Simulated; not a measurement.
## Nudged elastic band, with input and output: Mg5Zn2O8 (charge −2) (part 2 of 2)

Continued. System: Mg5Zn2O8 (defect cell, 15 atoms in the cell, total charge −2). Method: DFT PBE, scalar-relativistic, plane waves, PAW, no spin polarisation; cutoff 420 eV, 4×4×4 k-mesh, Gaussian smearing of 0.05 eV. The structure derives from a Materials Project entry. It belongs to a series of runs on one base structure; here: band between the two ends.

Geometry of the input (Å; fractional positions):
```
-6.0395  0.0000  0.0000
-3.0197  -4.2725  -3.0252
-3.0197  -4.2725  3.0252
Mg 0.5000  0.0000  0.0000
Mg 0.5000  0.5000  0.5000
Mg 1.0000  0.5000  0.0000
Mg 0.5000  0.0000  0.5000
Mg 0.5000  0.5000  0.0000
Zn 0.0000  0.0000  0.0000
Zn 0.0000  0.5000  0.5000
O  0.7371  0.2631  0.2408
O  0.7371  0.7408  0.7631
O  0.2614  0.2499  0.7499
O  0.2640  0.7391  0.2391
O  0.7360  0.2609  0.7609
O  0.7386  0.7501  0.2501
O  0.2629  0.7369  0.7592
O  0.2629  0.2592  0.2369
```

### Log, continued
```
NEB iter   7: max|band force component| = 1.269e0 eV/Å  barrier→ = 1.2296 eV  barrier← = 1.2296 eV  Δτ_max = 0.1685 Å  (8 SCF iters)
NEB image 1
SCF 10 converged in 9 iterations: F = -20791.123771 eV  dr2 = 3.21e-8
NEB iter   8: max|band force component| = 9.714e-1 eV/Å  barrier→ = 0.9648 eV  barrier← = 0.9648 eV  Δτ_max = 0.0550 Å  (9 SCF iters)
NEB image 1
SCF 11 converged in 8 iterations: F = -20791.217012 eV  dr2 = 1.64e-8
NEB iter   9: max|band force component| = 3.646e-1 eV/Å  barrier→ = 0.8715 eV  barrier← = 0.8715 eV  Δτ_max = 0.0448 Å  (8 SCF iters)
NEB image 1
SCF 12 converged in 8 iterations: F = -20791.240813 eV  dr2 = 1.45e-8
NEB iter  10: max|band force component| = 1.534e-1 eV/Å  barrier→ = 0.8477 eV  barrier← = 0.8477 eV  Δτ_max = 0.0086 Å  (8 SCF iters)
NEB image 1
SCF 13 converged in 6 iterations: F = -20791.243837 eV  dr2 = 6.04e-8
NEB iter  11: max|band force component| = 7.611e-2 eV/Å  barrier→ = 0.8447 eV  barrier← = 0.8447 eV  Δτ_max = 0.0078 Å  (6 SCF iters)
NEB image 1
iter 1 solved again at ethr=3.74e-7 eV; its pass at ethr=3.10e-3 eV (dr2=4.64e-4 eV) is discarded
SCF iter   1: F=—  HF=-20791.244945 eV  |F-HF|=—  |Δ(HF+E_count)|=         —  Δρ=8.47e-4  dr2=4.68e-4  ethr=3.74e-7  ⟨swp⟩=2.0  Hψ=10278  notcnv=0
preconditioner: auto → Resta (q_TF=auto, 2.626 Å⁻¹)  ε∞=4.4  [insulator: Δε(μ)=2.756 eV  Ē_g=14.821 eV  σ=0.050 eV  W_gap=1.00  n_scr=58 (ndim 8)  ℏωp=27.2 eV  f_vac=0.021  D(μ)=0.00/eV (n_scr^D=0)  ε∞_Penn≈4.4]
SCF iter   2: F=—  HF=-20791.244904 eV  |F-HF|=—  |Δ(HF+E_count)|=   4.15e-5  Δρ=4.23e-4  dr2=1.08e-4  ethr=3.74e-7  ⟨swp⟩=2.8  Hψ=4197  notcnv=0
SCF iter   3: F=—  HF=-20791.244910 eV  |F-HF|=—  |Δ(HF+E_count)|=   5.68e-6  Δρ=1.48e-4  dr2=2.72e-5  ethr=8.69e-8  ⟨swp⟩=2.0  Hψ=4000  notcnv=0
SCF iter   4: F=—  HF=-20791.245012 eV  |F-HF|=—  |Δ(HF+E_count)|=   1.02e-4  Δρ=3.30e-5  dr2=2.27e-6  ethr=2.19e-8  ⟨swp⟩=2.0  Hψ=3971  notcnv=0
SCF iter   5: F=—  HF=-20791.245011 eV  |F-HF|=—  |Δ(HF+E_count)|=   1.23e-7  Δρ=2.32e-5  dr2=6.58e-7  ethr=1.83e-9  ⟨swp⟩=2.0  Hψ=4059  notcnv=0
SCF iter   6: F=-20791.245011 eV  HF=-20791.245011 eV  |F-HF|=1.92e-8  |Δ(HF+E_count)|=   2.55e-7  Δρ=6.60e-6  dr2=6.64e-8  ethr=8.06e-11  ⟨swp⟩=3.0  Hψ=9579  notcnv=0
SCF 14 converged in 6 iterations: F = -20791.245011 eV  dr2 = 6.64e-8
NEB image 1
NSCF: frozen V_eff on 36 k-points
the band table was solved once a step of the walk had ended and its energy, with any forces and stress, was formed, with the checks that follow a solve (10604 applications of the Hamiltonian). They found nothing against the state; the energy, forces and stress were not computed again (output.eigenvalues in the input reference)
NEB iter  12: max|band force component| = 2.446e-2 eV/Å  barrier→ = 0.8435 eV  barrier← = 0.8435 eV  Δτ_max = 0.0000 Å  (6 SCF iters)
```

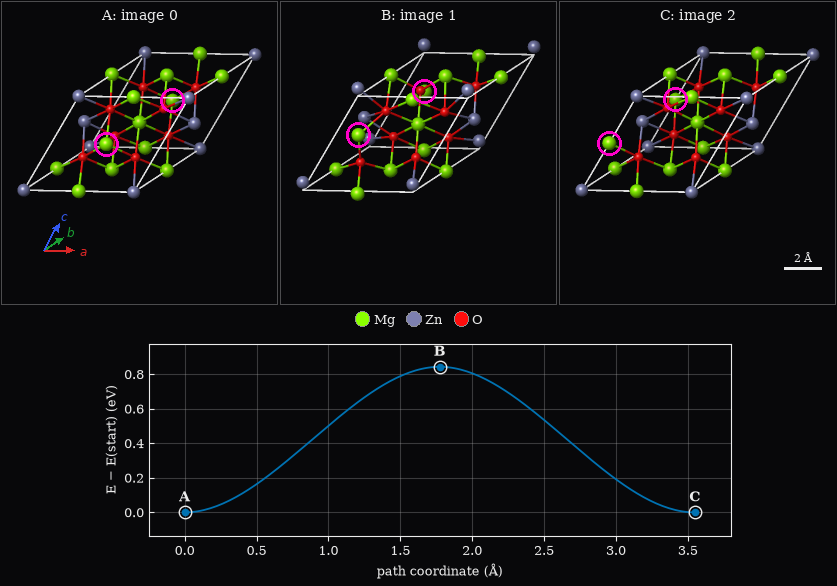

Figure 1. Images of the last band (counted from 0; ball-and-stick, reduced simulation cell, seen at an oblique angle), with the moving atom and its periodic copies ringed, above the energy along the path; the line is a cubic interpolation that uses the forces. The highest image is number 1, 0.844 eV above the start and 0.844 eV above the end; start and end have the same energy. The path is 3.55 Å long, and Mg4 moves most (3.02 Å). The band converged in 12 iterations.

```
SCF converged after 6 iterations
Free energy (F): -20791.245011 eV
Harris-Foulkes:  -20791.245011 eV  (|F-HF|=1.92e-8)
Internal energy: -20791.245011 eV  (E = F + TS)
E sigma→0 (E₀):  -20791.245011 eV
Fermi energy:    8.758624 eV
--- Per-component energies (eV) ---
  E_band       = -1486.482744
  E_kinetic    = 2092.525466
  E_local      = -13020.904076  (includes V_loc(G=0)·N_el)
  E_nonlocal   = 2104.703168
  E_hartree    = 4823.657564
  E_xc         = -1038.013853
  E_vxc        = -1081.915281  (∫ρ·V_xc dr)
  E_paw        = -6390.726856  (= ΣΔE_a)
  E_vpaw       = -1228.222741  (= ΣTr[D̂ρ^β])
  E_aug_tail   = 0.019152  (compensation charges beyond the density's cutoff)
  E_ewald      = -9362.505576
  E_smearing   = -0.000000  (= −TS)
  E_closure    = 0.000000  (closes the sum)
  E_deformation_potential = -31.803920  (in the stress; not in F)
  Σ components = -20791.245011   (vs F -20791.245011, Δ=0.00e0)
--- Forces (eV/Å), atoms counted from 1 ---
  atom   1  Mg    -0.00000004     0.00130911    -0.00179661
  atom   2  Mg    -0.00000002     0.00131545     0.00179362
  atom   3  Mg    -0.00202183     0.01016346     0.00000613
  atom   4  Mg    -0.00000002     0.02447587    -0.00003401
  atom   5  Mg     0.00202183     0.01016351     0.00000622
  atom   6  Zn     0.00000004    -0.00835628     0.01981680
  atom   7  Zn     0.00000006    -0.00835327    -0.01981749
  atom   8  O      0.00000003     0.00770428     0.00098124
  atom   9  O     -0.00000009     0.00771100    -0.00098207
  atom  10  O      0.00176401    -0.00567370    -0.00000557
  atom  11  O      0.00734219    -0.00387844     0.00000120
  atom  12  O     -0.00176391    -0.00567366    -0.00000554
  atom  13  O     -0.00734219    -0.00387862     0.00000117
  atom  14  O      0.00000004    -0.01334619     0.01775674
  atom  15  O     -0.00000003    -0.01337198    -0.01772084
  max |Σ_I F_I| component: 3.11e-4 eV/Å
--- Band table (eV; the first three rows and the last of 36) ---
  k-point 0: bands = ["-65.9423", "-65.9398", "-65.7977", "-65.2726", "-65.2700", "-32.7521", "-32.7191", "-32.7151", "-32.7132", "-32.6484", "-32.6443", "-32.5837", "-32.5743", "-32.5182", "-32.0699", "-32.0643", "-32.0255", "-32.0250", "-32.0174", "-31.9841", "-10.3576", "-9.3318", "-9.3090", "-8.9511", "-8.9195", "-8.8450", "-8.7808", "-8.6134", "0.9534", "1.3680", "1.5293", "1.7191", "1.7507", "1.8768", "1.9437", "1.9909", "2.0711", "2.2292", "2.4478", "2.8153", "2.8377", "3.0916", "3.0991", "3.4023", "3.5262", "5.3827", "5.5567", "5.6836", "5.6991", "5.8265", "6.0227", "6.3933", "6.4577", "6.5618", "6.5781", "6.5976", "6.6793", "6.6995", "6.9008", "7.0963", "7.1131", "7.3810", "10.1362", "12.6633", "13.8488", "14.3487", "14.6835", "15.0175", "15.1463", "15.7348", "17.0957", "17.0977", "17.3112", "18.6759", "18.9848", "19.2920", "19.3607"]
  k-point 1: bands = ["-65.9420", "-65.9401", "-65.7977", "-65.2726", "-65.2700", "-32.7470", "-32.7201", "-32.7182", "-32.7139", "-32.6476", "-32.6446", "-32.5837", "-32.5743", "-32.5182", "-32.0700", "-32.0644", "-32.0259", "-32.0251", "-32.0174", "-31.9841", "-10.2166", "-9.4224", "-9.3178", "-8.9715", "-8.9317", "-8.8916", "-8.7869", "-8.6385", "1.1158", "1.5122", "1.6650", "1.6711", "1.8009", "1.8204", "1.9052", "1.9930", "2.1584", "2.1960", "2.4925", "2.6139", "3.2286", "3.3617", "3.3839", "3.6573", "3.6757", "5.2273", "5.3160", "5.3752", "5.6316", "5.7025", "5.9451", "5.9485", "6.1151", "6.1290", "6.3267", "6.5071", "6.5831", "6.6051", "6.7877", "6.8605", "7.1304", "7.2252", "11.0681", "12.8231", "14.1616", "14.9916", "15.0822", "15.3484", "15.7055", "16.0946", "17.1164", "17.4323", "17.7162", "18.5502", "18.9476", "19.0465", "19.2033"]
  k-point 2: bands = ["-65.9415", "-65.9406", "-65.7977", "-65.2726", "-65.2700", "-32.7381", "-32.7289", "-32.7167", "-32.7154", "-32.6464", "-32.6455", "-32.5837", "-32.5744", "-32.5182", "-32.0701", "-32.0644", "-32.0263", "-32.0252", "-32.0174", "-31.9841", "-9.9607", "-9.6740", "-9.3021", "-8.9938", "-8.9644", "-8.8843", "-8.7993", "-8.6665", "1.3093", "1.6004", "1.6235", "1.7168", "1.8470", "1.8480", "2.0003", "2.0030", "2.0629", "2.2492", "2.4736", "2.7968", "3.4304", "3.5551", "3.6838", "4.0594", "4.2305", "4.6911", "4.9970", "5.0754", "5.3411", "5.3519", "5.5602", "5.7269", "5.8148", "5.8865", "6.1201", "6.3825", "6.4049", "6.4831", "6.8248", "6.9311", "7.0783", "7.1402", "12.2599", "12.5120", "14.4947", "15.3125", "15.7210", "16.2386", "16.5088", "16.6108", "16.8388", "17.5575", "17.6547", "18.5603", "18.9906", "19.0057", "19.2845"]
  k-point 35: bands = ["-65.9422", "-65.9398", "-65.7977", "-65.2715", "-65.2711", "-32.7518", "-32.7190", "-32.7151", "-32.7131", "-32.6479", "-32.6439", "-32.5837", "-32.5744", "-32.5182", "-32.0672", "-32.0667", "-32.0218", "-32.0210", "-32.0078", "-32.0033", "-9.8495", "-9.8067", "-9.2365", "-9.1613", "-8.9425", "-8.8365", "-8.7448", "-8.6651", "1.3533", "1.5240", "1.6157", "1.6434", "1.8337", "1.8764", "1.9536", "2.0172", "2.0738", "2.2353", "2.9239", "3.0214", "3.2393", "3.3423", "3.4676", "3.8794", "4.4051", "4.6287", "4.9304", "5.1440", "5.2446", "5.3906", "5.6496", "5.7556", "5.9542", "5.9733", "6.1960", "6.2813", "6.4833", "6.4904", "6.6774", "6.7653", "7.0059", "7.3534", "11.9856", "13.3418", "13.4639", "15.0530", "15.4959", "16.3163", "16.4797", "17.1059", "17.4532", "17.4712", "18.1132", "18.4414", "18.5511", "18.9424", "19.3815"]
this run last wrote the band of iteration 12 to [file]
--- NEB band (3 images, 12 band iterations, 123 SCF iterations) ---
  forward barrier  = 0.843533 eV
  backward barrier = 0.843533 eV
  lagrangian_above_aufbau_ev (what the smearing adds, to first order; not taken off the barriers): saddle image +0.000000 eV, end points +0.000000 and +0.000000 eV
  energies are F+E_penalty+E_count in eV, relative to image 0
  image     s (Å)  Δ vs image 0  max|band force component| (eV/Å)
      0    0.0000      0.000000                                 —
  *   1    1.7741      0.843533                          2.446e-2
      2    3.5481     -0.000000                                 —
  highest-image geometry (image 1):
  cell:  # Å, volume = 156.1230 Å³
    - [-6.0394792171, 0.0, 0.0]
    - [-3.0197396086, -4.2724936186, -3.0252126966]
    - [-3.0197396086, -4.2724936186, 3.0252126966]
  atoms:
    - { symbol: Mg, position: [0.5157480647513605, -0.00870625173666571, -0.022789879275413354] }
    - { symbol: Mg, position: [0.5157480639054814, 0.47720983971592046, 0.4912940317116562] }
    - { symbol: Mg, position: [1.0090717208081306, 0.49364102625294654, -0.006359177331147714] }
    - { symbol: Mg, position: [0.18794447107485124, 0.062055454236543406, 0.5620556024018037] }
    - { symbol: Mg, position: [0.5036464291085757, 0.4936410277578026, -0.006359179104377638] }
    - { symbol: Zn, position: [-0.04305489091113887, 0.005379211834783945, 0.08073057093189667] }
    - { symbol: Zn, position: [-0.04305490177688165, 0.5807306170173712, 0.5053791897777096] }
    - { symbol: O, position: [0.7421128693987068, 0.28470072445256733, 0.23107353725847135] }
    - { symbol: O, position: [0.7421128450289595, 0.731073619014371, 0.7847006890236299] }
    - { symbol: O, position: [0.24588048999226508, 0.237291946182705, 0.7372921189276677] }
    - { symbol: O, position: [0.26472432791478157, 0.735359875832156, 0.2353599166889589] }
    - { symbol: O, position: [0.7795354449917462, 0.2372919475223867, 0.7372921201917296] }
    - { symbol: O, position: [0.7645558816924268, 0.7353598740556798, 0.23535991675235637] }
    - { symbol: O, position: [0.2825145225519887, 0.6888631030636163, 0.7461078513719173] }
    - { symbol: O, position: [0.28251466146874604, 0.24610798479781654, 0.1888626906731422] }
```

### The last band as extended XYZ (Å, eV, eV/Å)
```
15
Lattice="-6.0395 0.0000 0.0000 -3.0197 -4.2725 -3.0252 -3.0197 -4.2725 3.0252" Properties=species:S:1:pos:R:3:forces:R:3 image=0 energy=-20792.08854
Mg   -3.0197    0.0000    0.0000    0.0000   0.0000   0.0000
Mg   -6.0395   -4.2725    0.0000    0.0000   0.0000   0.0000
Mg   -7.5493   -2.1362   -1.5126    0.0000   0.0000   0.0000
Mg   -4.5296   -2.1362    1.5126    0.0000   0.0000   0.0000
Mg   -4.5296   -2.1362   -1.5126    0.0000   0.0000   0.0000
Zn    0.0000    0.0000    0.0000    0.0000   0.0000   0.0000
Zn   -3.0197   -4.2725    0.0000    0.0000   0.0000   0.0000
O    -5.9729   -2.1527   -0.0674    0.0002   0.0027   0.0000
O    -8.9927   -6.4252    0.0674    0.0002   0.0027   0.0000
O    -4.5980   -4.2718    1.5126    0.0014  -0.0003   0.0000
O    -4.5483   -4.1792   -1.5126    0.0024   0.0003   0.0000
O    -7.5307   -4.3658    1.5126   -0.0024  -0.0003   0.0000
O    -7.4810   -4.2732   -1.5126   -0.0014   0.0003   0.0000
O    -6.1060   -6.3923    0.0674   -0.0002  -0.0027   0.0000
O    -3.0863   -2.1198   -0.0674   -0.0002  -0.0027   0.0000
15
Lattice="-6.0395 0.0000 0.0000 -3.0197 -4.2725 -3.0252 -3.0197 -4.2725 3.0252" Properties=species:S:1:pos:R:3:forces:R:3 image=1 energy=-20791.24501
Mg   -3.0197    0.1346   -0.0426    0.0000   0.0013  -0.0018
Mg   -6.0395   -4.1379    0.0426    0.0000   0.0013   0.0018
Mg   -7.5657   -2.0819   -1.5126   -0.0020   0.0102   0.0000
Mg   -3.0197   -2.6665    1.5126    0.0000   0.0245   0.0000
Mg   -4.5132   -2.0819   -1.5126    0.0020   0.0102   0.0000
Zn    0.0000   -0.3679    0.2280    0.0000  -0.0084   0.0198
Zn   -3.0197   -4.6404   -0.2280    0.0000  -0.0084  -0.0198
O    -6.0395   -2.2036   -0.1622    0.0000   0.0077   0.0010
O    -9.0592   -6.4761    0.1622    0.0000   0.0077  -0.0010
O    -4.4280   -4.1639    1.5126    0.0018  -0.0057   0.0000
O    -4.5301   -4.1474   -1.5126    0.0073  -0.0039   0.0000
O    -7.6510   -4.1639    1.5126   -0.0018  -0.0057   0.0000
O    -7.5488   -4.1474   -1.5126   -0.0073  -0.0039   0.0000
O    -6.0395   -6.1309    0.1732    0.0000  -0.0133   0.0178
O    -3.0197   -1.8584   -0.1732    0.0000  -0.0134  -0.0177
15
Lattice="-6.0395 0.0000 0.0000 -3.0197 -4.2725 -3.0252 -3.0197 -4.2725 3.0252" Properties=species:S:1:pos:R:3:forces:R:3 image=2 energy=-20792.08854
Mg   -3.0197    0.0000    0.0000    0.0000   0.0000   0.0000
Mg   -6.0395   -4.2725    0.0000    0.0000   0.0000   0.0000
Mg   -7.5493   -2.1362   -1.5126    0.0000   0.0000   0.0000
Mg   -1.5099   -2.1362    1.5126    0.0000   0.0000   0.0000
Mg   -4.5296   -2.1362   -1.5126    0.0000   0.0000   0.0000
Zn    0.0000    0.0000    0.0000    0.0000   0.0000   0.0000
Zn   -3.0197   -4.2725    0.0000    0.0000   0.0000   0.0000
O    -6.1060   -2.1527   -0.0674   -0.0002   0.0027   0.0000
O    -9.1258   -6.4252    0.0674   -0.0002   0.0027   0.0000
O    -4.5483   -4.3658    1.5126    0.0024  -0.0003   0.0000
O    -4.5980   -4.2732   -1.5126    0.0014   0.0003   0.0000
O    -7.4810   -4.2718    1.5126   -0.0014  -0.0003   0.0000
O    -7.5307   -4.1792   -1.5126   -0.0024   0.0003   0.0000
O    -5.9729   -6.3923    0.0674    0.0002  -0.0027   0.0000
O    -2.9532   -2.1198   -0.0674    0.0002  -0.0027   0.0000
```

Cost: the PBE path search behind this (15 atoms in its input) took 2.7 min of wall time on 4 threads of Arm Neoverse V1, with a peak memory of 0.98 GiB. Command: `dft run input.yaml --threads 4 --pin off --max-ram 9216MiB --backend cpu --events-out ev --progress --plain --runs-dir out`. The host was shared, so the time is rough. The program was a development build.
